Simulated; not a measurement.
# Ni: a changed input and its effect

System: Ni (Immm, 3 atoms in the cell).
Method of run 1: DFT, LDA, plane waves, PAW, Ueff = 3 eV on Ni d, spin-polarised.

The structure derives from a Materials Project entry. Text and figures count atoms from 1; the logs count them from 0 in places.

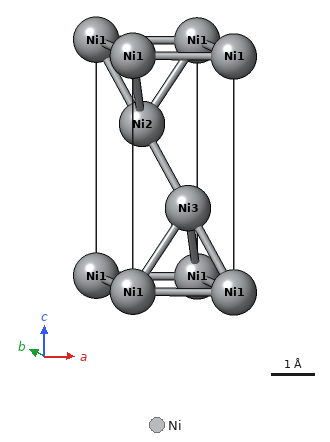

Figure 1. The structure as given in the input (ball-and-stick view of the reduced cell, seen slightly off an axis; atoms are numbered from 1 in the order of the input). Near neighbours in the crystal (not all of them lie inside the picture): Ni has 10 Ni at 2.29 to 2.37 Å.

## The input, run 1
```yaml
crystal:
  lattice:
    - [3.9621890774, -2.8e-09, 0.0005896626]
    - [-3.9e-09, 5.6033815918, 5.25722e-05]
    - [-1.9809016756, 1.21601e-05, 1.2914830907]
  atoms:
    - { symbol: Ni, position: [0.0, 0.0, 0.0], spin: 0.65 }
    - { symbol: Ni, position: [0.3333333333, 0.6666666667, 0.0], spin: 0.65 }
    - { symbol: Ni, position: [0.6666666667, 0.3333333333, 0.0], spin: 0.65 }
basis:
  ecutwfc: 420
  ecutrho_ratio: 8
kpoints:
  mp_grid: { grid: [9, 6, 26] }
hamiltonian:
  xc: lda
  hubbard: { sites: [{ species: Ni, l: d, u_eff: 3.0 }], double_counting: fll }
scf:
  occupations: { method: gaussian, width: 0.1 }
output:
  forces: true
  eigenvalues: true
  stress: true
magnetization:
  spin_polarized: true
```

Launched with:
```bash
dft run input.yaml --threads 4 --pin off --max-ram 8192MiB --backend cpu --events-out ev --progress --plain --runs-dir out
```

Hardware: 4 threads of Intel Xeon @ 2.90GHz (Ice Lake), 192 GiB of memory available, shared host.

## Output, shortened to warnings, some set-up lines, iterations and results (run 1)
```
Basis set: ecut = 420 eV, 553 PW (Γ)
Symmetry: 6 space group operations
k-points: 704 of 1404
Initial density: superposition of atomic densities (chi_scale 0.1, normalization cell)
[...]
SCF iter   1: F=—  HF=-17315.136042 eV  |F-HF|=—  |Δ(HF+E_count)|=         —  Δρ=2.70e-2 (↑2.70e-2 ↓2.27e-2)  dr2=1.21e-1  dr2_m=7.88e-2  M=1.788 μB ∫|m|=1.893 μB  β_m=1.00  …
SCF iter   2: F=—  HF=-17315.363806 eV  |F-HF|=—  |Δ(HF+E_count)|=   2.28e-1  Δρ=1.59e-2 (↑1.59e-2 ↓1.39e-2)  dr2=9.08e-2  dr2_m=2.69e-3  M=1.759 μB ∫|m|=1.945 μB  β_m=1.00  …
SCF iter   3: F=—  HF=-17315.484245 eV  |F-HF|=—  |Δ(HF+E_count)|=   1.20e-1  Δρ=1.11e-2 (↑8.36e-3 ↓1.11e-2)  dr2=2.48e-2  dr2_m=1.11e-3  M=1.761 μB ∫|m|=1.968 μB  β_m=1.00  …
SCF iter   4: F=—  HF=-17315.551789 eV  |F-HF|=—  |Δ(HF+E_count)|=   6.75e-2  Δρ=4.48e-3 (↑4.04e-3 ↓4.48e-3)  dr2=1.11e-2  dr2_m=6.46e-4  M=1.756 μB ∫|m|=1.970 μB  β_m=0.30  …
SCF iter   5: F=—  HF=-17315.588001 eV  |F-HF|=—  |Δ(HF+E_count)|=   3.62e-2  Δρ=3.51e-3 (↑2.16e-3 ↓3.51e-3)  dr2=1.37e-3  dr2_m=1.11e-3  M=1.765 μB ∫|m|=1.983 μB  β_m=1.00  …
[... 7 lines ...]
SCF iter  13: F=—  HF=-17315.635532 eV  |F-HF|=—  |Δ(HF+E_count)|=   6.97e-5  Δρ=1.53e-4 (↑1.53e-4 ↓1.44e-4)  dr2=1.49e-6  dr2_m=4.42e-6  M=1.802 μB ∫|m|=2.043 μB  β_m=0.88  …
SCF iter  14: F=—  HF=-17315.635535 eV  |F-HF|=—  |Δ(HF+E_count)|=   2.89e-6  Δρ=3.64e-5 (↑2.51e-5 ↓3.64e-5)  dr2=2.19e-7  dr2_m=1.20e-7  M=1.803 μB ∫|m|=2.045 μB  β_m=0.94  …
SCF iter  15: F=-17315.635535 eV  HF=-17315.635535 eV  |F-HF|=4.54e-8  |Δ(HF+E_count)|=   1.40e-7  Δρ=1.61e-5 (↑8.09e-6 ↓1.61e-5)  dr2=5.33e-8  dr2_m=1.21e-8  M=1.803 μB …
SCF iter  16: F=-17315.635535 eV  HF=-17315.635535 eV  |F-HF|=1.38e-10  |Δ(HF+E_count)|=   9.32e-9  Δρ=3.66e-6 (↑1.42e-6 ↓3.66e-6)  dr2=1.56e-9  dr2_m=8.83e-10  M=1.803 μB …
SCF 1 converged in 16 iterations: F = -17315.635535 eV  dr2 = 1.56e-9
SCF converged after 16 iterations
Magnetization: 1.8029 μB (27.9014 up, 26.0986 down)
Absolute magnetization: 2.0474 μB (∫|ρ↑−ρ↓|, with the PAW one-centre terms)
Spin contamination: 0.0263 ħ² per cell (⟨S²⟩ above its minimum at these occupations)
Per-site moments (μB) at R_I (Å): [(0.6381816139431188, 0.9436230192551134), (0.6381816139431188, 0.9436230192551132), (0.6381816139431189, 0.9436230192551132)]
Free energy (F): -17315.635535 eV
Harris-Foulkes:  -17315.635535 eV  (|F-HF|=1.38e-10)
Internal energy: -17315.621250 eV  (E = F + TS)
E sigma→0 (E₀):  -17315.628393 eV
Entropy (-TS):   -0.014285 eV (-4.762 meV/atom)
Fermi energy:    20.293974 eV
--- Per-component energies (eV) ---
  E_band       = -724.274796
  E_kinetic    = 861.731542
  E_local      = -9729.920410  (includes V_loc(G=0)·N_el)
  E_nonlocal   = 1926.459038
  E_hartree    = 4085.561489
  E_xc         = -257.151717
  E_vxc        = -332.967502  (∫ρ·V_xc dr)
  E_hubbard    = 4.067197  (on-site DFT+U / exact-exchange correction)
  E_vhub       = -31.929131  (the Hubbard potential's part of the band-sum identity)
  E_paw        = -4696.511801  (= ΣΔE_a)
  E_vpaw       = -1588.767137  (= ΣTr[D̂ρ^β])
  E_aug_tail   = 0.000243  (compensation charges beyond the density's cutoff)
  E_ewald      = -9511.159194
  E_core_change = 1.302361  (= ΣΔE_core)
  E_smearing   = -0.014285  (= −TS)
  E_closure    = -0.000000  (closes the sum)
  Σ components = -17315.635535   (vs F -17315.635535, Δ=0.00e0)
--- Forces (eV/Å), atoms counted from 1 ---
  atom   1  Ni     0.00000000     0.00000000     0.00000000
  atom   2  Ni     0.00000000     0.00000000     0.00000000
  atom   3  Ni     0.00000000     0.00000000    -0.00000000
  max |Σ_I F_I| component: 1.52e-26 eV/Å
--- Stress (GPa, compression-positive) ---
       20.421378      -7.977124       0.072327
       -7.977121      26.126432      -0.114061
        0.072328      -0.114063       1.692291
  P = ⅓ Tr σ = 16.0800 GPa (160.800 kbar)
Occupation matrices written to [file]
```

The input of run 2 differs as follows (lines with − go, lines with + come):
```diff
-  ecutrho_ratio: 8
-  hubbard: { sites: [{ species: Ni, l: d, u_eff: 3.0 }], double_counting: fll }
+  populations: true
```

Predict how the results change.

The total energies belong to different models, so their difference says nothing on which is more stable or more accurate. The net moment of the cell goes from 1.80 to 1.70 μB. The pressure goes from 16.08 to 16.82 GPa. The SCF takes 10 iterations against 16. On the same kind of shared host run 2 took about 0.63 times as long.

## Output, shortened to warnings, some set-up lines, iterations and results (run 2)
```
Basis set: ecut = 420 eV, 553 PW (Γ)
Symmetry: 6 space group operations
k-points: 704 of 1404
Initial density: superposition of atomic densities (chi_scale 0.1, normalization cell)
[...]
SCF iter   1: F=—  HF=-17317.126548 eV  |F-HF|=—  |Δ(HF+E_count)|=         —  Δρ=1.11e-1 (↑4.11e-2 ↓1.11e-1)  dr2=3.64e0  dr2_m=3.38e-1  M=2.223 μB ∫|m|=2.316 μB  β_m=0.30  …
SCF iter   2: F=—  HF=-17316.293503 eV  |F-HF|=—  |Δ(HF+E_count)|=   8.33e-1  Δρ=2.38e-2 (↑2.18e-2 ↓2.38e-2)  dr2=4.50e-2  dr2_m=9.20e-2  M=2.067 μB ∫|m|=2.177 μB  β_m=0.31  …
SCF iter   3: F=—  HF=-17317.618192 eV  |F-HF|=—  |Δ(HF+E_count)|=    1.32e0  Δρ=2.00e-2 (↑2.00e-2 ↓1.13e-2)  dr2=6.62e-2  dr2_m=2.02e-2  M=1.973 μB ∫|m|=2.095 μB  β_m=0.51  …
SCF iter   4: F=—  HF=-17319.355482 eV  |F-HF|=—  |Δ(HF+E_count)|=    1.74e0  Δρ=2.15e-2 (↑1.27e-2 ↓2.15e-2)  dr2=1.83e-1  dr2_m=8.17e-3  M=1.805 μB ∫|m|=1.950 μB  β_m=0.70  …
SCF iter   5: F=—  HF=-17319.829458 eV  |F-HF|=—  |Δ(HF+E_count)|=   4.74e-1  Δρ=3.65e-3 (↑3.29e-3 ↓3.65e-3)  dr2=7.84e-3  dr2_m=1.61e-4  M=1.730 μB ∫|m|=1.880 μB  β_m=0.81  …
SCF iter   6: F=—  HF=-17319.871175 eV  |F-HF|=—  |Δ(HF+E_count)|=   4.17e-2  Δρ=1.31e-3 (↑5.53e-4 ↓1.31e-3)  dr2=5.92e-4  dr2_m=5.95e-5  M=1.705 μB ∫|m|=1.858 μB  β_m=0.90  …
SCF iter   7: F=—  HF=-17319.872703 eV  |F-HF|=—  |Δ(HF+E_count)|=   1.53e-3  Δρ=7.04e-4 (↑2.26e-4 ↓7.04e-4)  dr2=1.37e-4  dr2_m=1.80e-5  M=1.701 μB ∫|m|=1.853 μB  β_m=0.92  …
SCF iter   8: F=—  HF=-17319.872739 eV  |F-HF|=—  |Δ(HF+E_count)|=   3.58e-5  Δρ=1.82e-4 (↑7.19e-5 ↓1.82e-4)  dr2=1.04e-5  dr2_m=9.40e-7  M=1.700 μB ∫|m|=1.853 μB  β_m=0.90  …
SCF iter   9: F=—  HF=-17319.872741 eV  |F-HF|=—  |Δ(HF+E_count)|=   2.40e-6  Δρ=8.56e-6 (↑2.06e-6 ↓8.56e-6)  dr2=5.15e-9  dr2_m=3.71e-9  M=1.700 μB ∫|m|=1.853 μB  β_m=0.85  …
SCF iter  10: F=-17319.872741 eV  HF=-17319.872741 eV  |F-HF|=2.36e-9  |Δ(HF+E_count)|=   2.07e-9  Δρ=3.45e-6 (↑1.45e-6 ↓3.45e-6)  dr2=3.42e-9  dr2_m=3.07e-10  M=1.700 μB …
SCF 1 converged in 10 iterations: F = -17319.872741 eV  dr2 = 3.42e-9
SCF converged after 10 iterations
Magnetization: 1.7002 μB (27.8501 up, 26.1499 down)
Absolute magnetization: 1.8547 μB (∫|ρ↑−ρ↓|, with the PAW one-centre terms)
Spin contamination: 0.0094 ħ² per cell (⟨S²⟩ above its minimum at these occupations)
Per-site moments (μB) at R_I (Å): [(0.5907120593590813, 0.9436230192551134), (0.5907120593590813, 0.9436230192551132), (0.5907120593590816, 0.9436230192551132)]
Free energy (F): -17319.872741 eV
Harris-Foulkes:  -17319.872741 eV  (|F-HF|=2.36e-9)
Internal energy: -17319.851171 eV  (E = F + TS)
E sigma→0 (E₀):  -17319.861956 eV
Entropy (-TS):   -0.021570 eV (-7.190 meV/atom)
Fermi energy:    20.815786 eV
--- Per-component energies (eV) ---
  E_band       = -711.185570
  E_kinetic    = 857.879819
  E_local      = -9696.469015  (includes V_loc(G=0)·N_el)
  E_nonlocal   = 1913.844264
  E_hartree    = 4059.215623
  E_xc         = -258.076537
  E_vxc        = -334.172288  (∫ρ·V_xc dr)
  E_paw        = -4686.389602  (= ΣΔE_a)
  E_vpaw       = -1570.693498  (= ΣTr[D̂ρ^β])
  E_aug_tail   = 0.001108  (compensation charges beyond the density's cutoff)
  E_ewald      = -9511.159194
  E_core_change = 1.302361  (= ΣΔE_core)
  E_smearing   = -0.021570  (= −TS)
  E_closure    = -0.000000  (closes the sum)
  Σ components = -17319.872741   (vs F -17319.872741, Δ=0.00e0)
--- Forces (eV/Å), atoms counted from 1 ---
  atom   1  Ni     0.00000000     0.00000000     0.00000000
  atom   2  Ni     0.00000000     0.00000000     0.00000000
  atom   3  Ni     0.00000000     0.00000000    -0.00000000
  max |Σ_I F_I| component: 5.49e-25 eV/Å
--- Stress (GPa, compression-positive) ---
       22.029885      -8.668445       0.006280
       -8.668445      28.428779       0.001312
        0.006282       0.001309       0.004368
  P = ⅓ Tr σ = 16.8210 GPa (168.210 kbar)
--- Löwdin populations: 3 sites ---
  site symbol       q [e]    m [muB]
     0     Ni     17.7857     0.5858
     1     Ni     17.7857     0.5858
     2     Ni     17.7857     0.5858
  spilling = 0.011904 (of n_electrons = 54.000000)
```

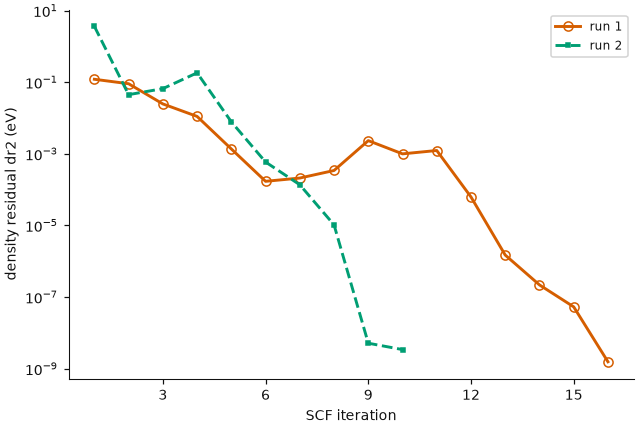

Figure 2. Convergence of the two runs: density residual dr2 against the SCF iteration. Run 1 takes 16 iterations in all, and run 2 takes 10.

## The two runs side by side

| quantity | run 1 | run 2 |
| --- | --- | --- |
| outcome | converged | converged |
| free energy per atom (eV) | −5771.8785 | −5773.2909 |
| energy per atom, smearing taken to zero (eV) | −5771.8761 | −5773.2873 |
| gap on the mesh (eV) | 0.00 | 0.00 |
| net moment of the cell (μB) | 1.80 | 1.70 |
| absolute moment of the cell (μB) | 2.05 | 1.85 |
| pressure (GPa) | 16.08 | 16.82 |
| largest force (eV/Å) | 0.000 | 0.000 |
| SCF iterations | 16 | 10 |
| irreducible k-points | 704 | 704 |
| plane waves at Γ | 553 | 553 |
| wall time (shared host) | 50 s | 31 s |
